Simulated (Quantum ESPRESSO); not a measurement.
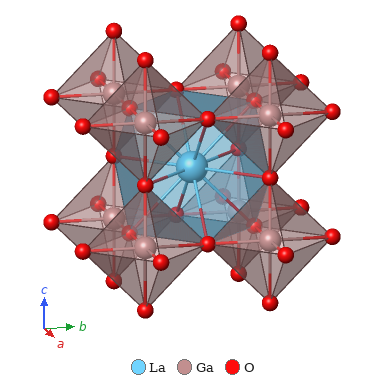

System: LaGaO₃, space group Pm-3m (No. 221). The picture shows the conventional cell.

The given structure:
```xyz
5
Lattice="3.9135 0.0000 0.0000 0.0000 3.9135 0.0000 0.0000 0.0000 3.9135" Properties=species:S:1:pos:R:3 pbc="T T T"
La    1.9567    1.9567    1.9567
Ga    0.0000    0.0000    0.0000
O     1.9567    0.0000    0.0000
O     0.0000    0.0000    1.9567
O     0.0000    1.9567    0.0000
```

Computed with Quantum ESPRESSO 7.5: plane-wave DFT, no spin polarisation; energies at scaled volumes of the given cell, shape and fractions fixed, counted from the fit's minimum, third-order Birch-Murnaghan fit. Level: PBE.

- k mesh: 7×7×7
- occupations: Fermi–Dirac
- smearing width: 0.05 eV
- potentials: SSSP 1.3 efficiency PBE
- wave cutoff: 952.4 eV
- density cutoff: 7619 eV

Predict the energy and pressure against volume. The volume takes the values 11.27, 11.51, 11.75, 11.99, 12.23, 12.47 Å³/atom.

A third-order Birch–Murnaghan fit gives V0 = 12.02 Å³/atom, B0 = 177 GPa and B′ = 4.4. The energy is 29.35 meV/atom at volume 11.27 Å³/atom and 8.46 meV/atom at 12.47 Å³/atom; the lowest computed point is at volume 11.99 Å³/atom (0.06 meV/atom). The pressure falls from 12.63 GPa at volume 11.27 Å³/atom to −6.35 GPa at 12.47 Å³/atom, and changes sign near 11.99 Å³/atom.

```json
{"volume (Å³/atom)": "11.27", "energy (meV/atom)": "29.35", "pressure (GPa)": "12.63"}
{"volume (Å³/atom)": "11.51", "energy (meV/atom)": "13.17", "pressure (GPa)": "7.96"}
{"volume (Å³/atom)": "11.75", "energy (meV/atom)": "3.63", "pressure (GPa)": "3.77"}
{"volume (Å³/atom)": "11.99", "energy (meV/atom)": "0.06", "pressure (GPa)": "0.02"}
{"volume (Å³/atom)": "12.23", "energy (meV/atom)": "1.85", "pressure (GPa)": "-3.33"}
{"volume (Å³/atom)": "12.47", "energy (meV/atom)": "8.46", "pressure (GPa)": "-6.35"}
```

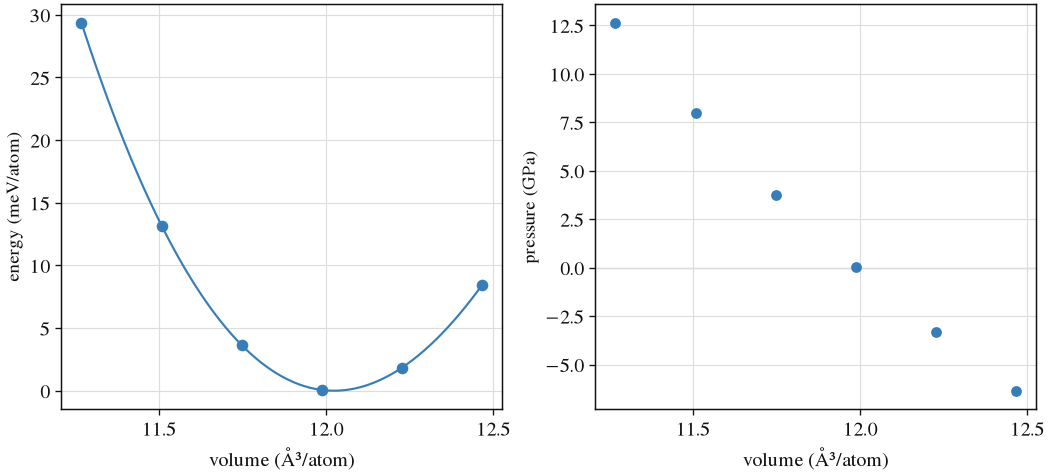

Timing: the PBE equation of state behind this (5 atoms in its input) took 19 min of wall time on one thread of Arm Neoverse V2. Command: `OMP_NUM_THREADS=1 pw.x -in pw.in > pw.out`. The host was shared with other jobs, which can slow a run.
